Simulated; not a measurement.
**Rh: one change and its effect**

System: Rh (Fm-3m, 3 atoms in the cell).
Method of run 1: DFT PBE, scalar-relativistic, plane waves, PAW, no spin polarisation.

The structure derives from an entry of the Crystallography Open Database. Text and figures count atoms from 1; the logs count them from 0 in places.

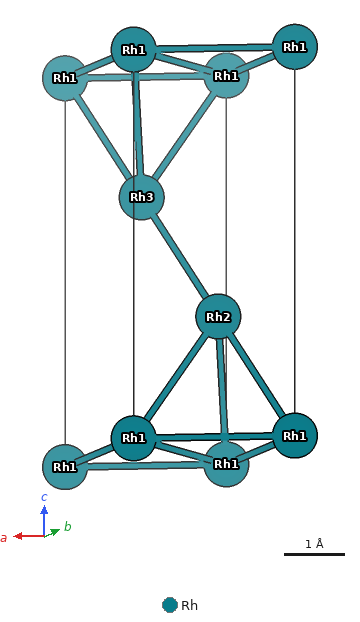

**Figure 1.** The input geometry (ball-and-stick view of the cell of the calculation, seen at an oblique angle; atoms are numbered from 1 in the order of the input). Near neighbours in the crystal (not all of them lie inside the picture): Rh has 12 Rh at 2.71 Å.

Input, run 1:
```yaml
crystal:
  lattice:
    - [2.7082034564, 0.0, 0.0]
    - [-1.3541017282, 2.3453729919, 0.0]
    - [0.0, 0.0, 6.6337165878]
  atoms:
    - { symbol: Rh, position: [0.0, 0.0, 0.0] }
    - { symbol: Rh, position: [0.3333333333, 0.6666666667, 0.3333333333] }
    - { symbol: Rh, position: [0.6666666667, 0.3333333333, 0.6666666667] }
basis:
  ecutwfc: 420
kpoints:
  mp_grid: { grid: [12, 12, 8] }
hamiltonian:
  xc: pbe
scf:
  occupations: { method: gaussian, width: 0.1 }
output:
  forces: true
  stress: true
  eigenvalues: true
```

Launched with:
```bash
dft run input.yaml --threads 2 --pin off --max-ram 5120MiB --backend cpu --events-out ev --progress --plain --runs-dir out
```

Hardware: 2 threads of AMD EPYC (Zen 5), 32 GiB of memory available, shared host.

Output, shortened to warnings, some set-up lines, iterations and results (run 1):
```
Basis set: ecut = 420 eV, 845 PW (Γ), exchange–correlation on 40×40×90 points (8 copies of the dense FFT grid, shifted against one another)
Symmetry: 36 space group operations
k-points: 131 of 1152
Initial density: superposition of atomic densities (neutral atoms: chi_scale 0, normalization atom), corrected by the library's trained network
[...]
SCF iter   1: F=—  HF=-19208.676529 eV  |F-HF|=—  |Δ(HF+E_count)|=         —  Δρ=2.74e-3  dr2=5.70e-4  ethr=1.77e-3  ⟨swp⟩=5.1  Hψ=13677  notcnv=0
SCF iter   2: F=—  HF=-19208.679421 eV  |F-HF|=—  |Δ(HF+E_count)|=   2.89e-3  Δρ=1.53e-3  dr2=1.91e-4  ethr=1.12e-6  ⟨swp⟩=2.9  Hψ=8947  notcnv=0
SCF iter   3: F=—  HF=-19208.679593 eV  |F-HF|=—  |Δ(HF+E_count)|=   1.72e-4  Δρ=2.56e-4  dr2=1.86e-5  ethr=3.74e-7  ⟨swp⟩=2.0  Hψ=5771  notcnv=0
SCF iter   4: F=—  HF=-19208.679540 eV  |F-HF|=—  |Δ(HF+E_count)|=   5.28e-5  Δρ=9.68e-5  dr2=3.17e-6  ethr=3.64e-8  ⟨swp⟩=2.6  Hψ=5741  notcnv=0
SCF iter   5: F=-19208.679539 eV  HF=-19208.679539 eV  |F-HF|=2.63e-8  |Δ(HF+E_count)|=   1.01e-6  Δρ=1.86e-5  dr2=7.22e-8  ethr=6.21e-9  ⟨swp⟩=2.0  Hψ=5574  notcnv=0
SCF iter   6: F=-19208.679539 eV  HF=-19208.679539 eV  |F-HF|=3.79e-9  |Δ(HF+E_count)|=   3.11e-8  Δρ=5.41e-6  dr2=7.46e-9  ethr=1.42e-10  ⟨swp⟩=3.2  Hψ=14097  notcnv=0
SCF 1 converged in 6 iterations: F = -19208.679539 eV  dr2 = 7.46e-9
SCF converged after 6 iterations
Free energy (F): -19208.679539 eV
Harris-Foulkes:  -19208.679539 eV  (|F-HF|=3.79e-9)
Internal energy: -19208.662899 eV  (E = F + TS)
E sigma→0 (E₀):  -19208.671219 eV
Entropy (-TS):   -0.016640 eV (-5.547 meV/atom)
Fermi energy:    21.789964 eV
--- Per-component energies (eV) ---
  E_band       = -282.872634
  E_kinetic    = 1718.261453
  E_local      = -4767.480538  (includes V_loc(G=0)·N_el)
  E_nonlocal   = 1063.422242
  E_hartree    = 1675.484695
  E_xc         = -665.293002
  E_vxc        = -835.159861  (∫ρ·V_xc dr)
  E_paw        = -10760.474931  (= ΣΔE_a)
  E_vpaw       = -812.894031  (= ΣTr[D̂ρ^β])
  E_aug_tail   = 0.002653  (compensation charges beyond the density's cutoff)
  E_ewald      = -7472.585471
  E_smearing   = -0.016640  (= −TS)
  E_closure    = -0.000000  (closes the sum)
  Σ components = -19208.679539   (vs F -19208.679539, Δ=0.00e0)
--- Forces (eV/Å), atoms counted from 1 ---
  atom   1  Rh    -0.00000000     0.00000000     0.00000000
  atom   2  Rh    -0.00000000     0.00000000     0.00000000
  atom   3  Rh     0.00000000    -0.00000000    -0.00000000
  max |Σ_I F_I| component: 3.34e-27 eV/Å
--- Stress (GPa, compression-positive) ---
       -0.169786      -0.000000      -0.000000
       -0.000000      -0.169786      -0.000000
       -0.000000      -0.000000       0.039699
  P = ⅓ Tr σ = -0.1000 GPa (-1.000 kbar)
```

The input of run 2 differs as follows (lines with − go, lines with + come):
```diff
-  mp_grid: { grid: [12, 12, 8] }
+  mp_grid: { grid: [21, 21, 16] }
```

How does run 2 compare with run 1?

The free energy of run 2 is 0.8 meV per atom higher, which measures how much it depends on this numerical setting. The number of SCF iterations is the same. The irreducible k-points go from 131 to 691.

Output, shortened to warnings, some set-up lines, iterations and results (run 2):
```
Basis set: ecut = 420 eV, 845 PW (Γ), exchange–correlation on 40×40×90 points (8 copies of the dense FFT grid, shifted against one another)
Symmetry: 36 space group operations
k-points: 691 of 7056
Initial density: superposition of atomic densities (neutral atoms: chi_scale 0, normalization atom), corrected by the library's trained network
[...]
SCF iter   1: F=—  HF=-19208.674238 eV  |F-HF|=—  |Δ(HF+E_count)|=         —  Δρ=2.66e-3  dr2=7.20e-4  ethr=1.77e-3  ⟨swp⟩=5.1  Hψ=72168  notcnv=0
SCF iter   2: F=—  HF=-19208.677086 eV  |F-HF|=—  |Δ(HF+E_count)|=   2.85e-3  Δρ=1.48e-3  dr2=1.88e-4  ethr=1.41e-6  ⟨swp⟩=2.4  Hψ=45730  notcnv=0
SCF iter   3: F=—  HF=-19208.677296 eV  |F-HF|=—  |Δ(HF+E_count)|=   2.10e-4  Δρ=2.92e-4  dr2=1.98e-5  ethr=3.69e-7  ⟨swp⟩=2.0  Hψ=30176  notcnv=0
SCF iter   4: F=—  HF=-19208.677247 eV  |F-HF|=—  |Δ(HF+E_count)|=   4.84e-5  Δρ=8.13e-5  dr2=1.87e-6  ethr=3.88e-8  ⟨swp⟩=2.1  Hψ=29510  notcnv=0
SCF iter   5: F=-19208.677247 eV  HF=-19208.677247 eV  |F-HF|=6.48e-10  |Δ(HF+E_count)|=   3.34e-7  Δρ=1.48e-5  dr2=5.48e-8  ethr=3.68e-9  ⟨swp⟩=2.0  Hψ=30147  notcnv=0
SCF iter   6: F=-19208.677247 eV  HF=-19208.677247 eV  |F-HF|=4.93e-9  |Δ(HF+E_count)|=   1.53e-8  Δρ=5.10e-6  dr2=7.96e-9  ethr=1.07e-10  ⟨swp⟩=3.3  Hψ=71678  notcnv=0
SCF 1 converged in 6 iterations: F = -19208.677247 eV  dr2 = 7.96e-9
SCF converged after 6 iterations
Free energy (F): -19208.677247 eV
Harris-Foulkes:  -19208.677247 eV  (|F-HF|=4.93e-9)
Internal energy: -19208.657784 eV  (E = F + TS)
E sigma→0 (E₀):  -19208.667516 eV
Entropy (-TS):   -0.019463 eV (-6.488 meV/atom)
Fermi energy:    21.783384 eV
--- Per-component energies (eV) ---
  E_band       = -282.604668
  E_kinetic    = 1718.388140
  E_local      = -4767.945902  (includes V_loc(G=0)·N_el)
  E_nonlocal   = 1063.535871
  E_hartree    = 1675.781121
  E_xc         = -665.297939
  E_vxc        = -835.165689  (∫ρ·V_xc dr)
  E_paw        = -10760.536257  (= ΣΔE_a)
  E_vpaw       = -812.988800  (= ΣTr[D̂ρ^β])
  E_aug_tail   = 0.002653  (compensation charges beyond the density's cutoff)
  E_ewald      = -7472.585471
  E_smearing   = -0.019463  (= −TS)
  E_closure    = 0.000000  (closes the sum)
  Σ components = -19208.677247   (vs F -19208.677247, Δ=0.00e0)
--- Forces (eV/Å), atoms counted from 1 ---
  atom   1  Rh    -0.00000000     0.00000000     0.00000000
  atom   2  Rh     0.00000000     0.00000000     0.00000000
  atom   3  Rh     0.00000000     0.00000000    -0.00000000
  max |Σ_I F_I| component: 3.35e-27 eV/Å
--- Stress (GPa, compression-positive) ---
       -0.004208      -0.000000      -0.000000
        0.000000      -0.004208      -0.000000
       -0.000000       0.000000      -0.054155
  P = ⅓ Tr σ = -0.0209 GPa (-0.209 kbar)
```

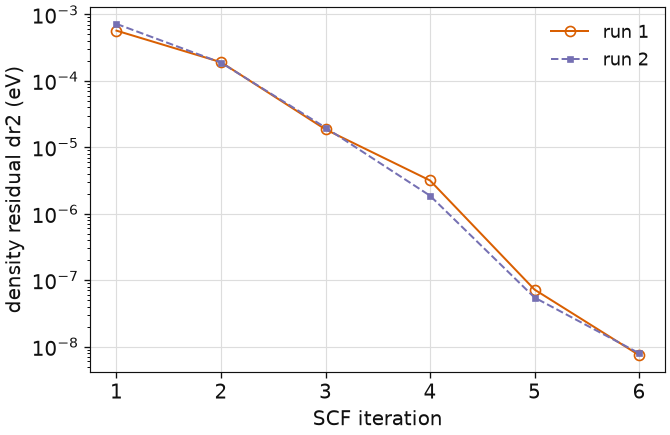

**Figure 2.** Convergence of the two runs: density residual dr2 against the SCF iteration. Run 1 takes 6 iterations in all, and run 2 takes 6.

The two runs side by side:

| quantity | run 1 | run 2 |
| --- | --- | --- |
| outcome | converged | converged |
| free energy per atom (eV) | −6402.8932 | −6402.8924 |
| energy per atom, smearing taken to zero (eV) | −6402.8904 | −6402.8892 |
| gap on the mesh (eV) | 0.00 | 0.00 |
| pressure (GPa) | −0.10 | −0.02 |
| largest force (eV/Å) | 0.000 | 0.000 |
| SCF iterations | 6 | 6 |
| irreducible k-points | 131 | 691 |
| plane waves at Γ | 845 | 845 |
| wall time (shared host) | 1 s | 4.7 s |
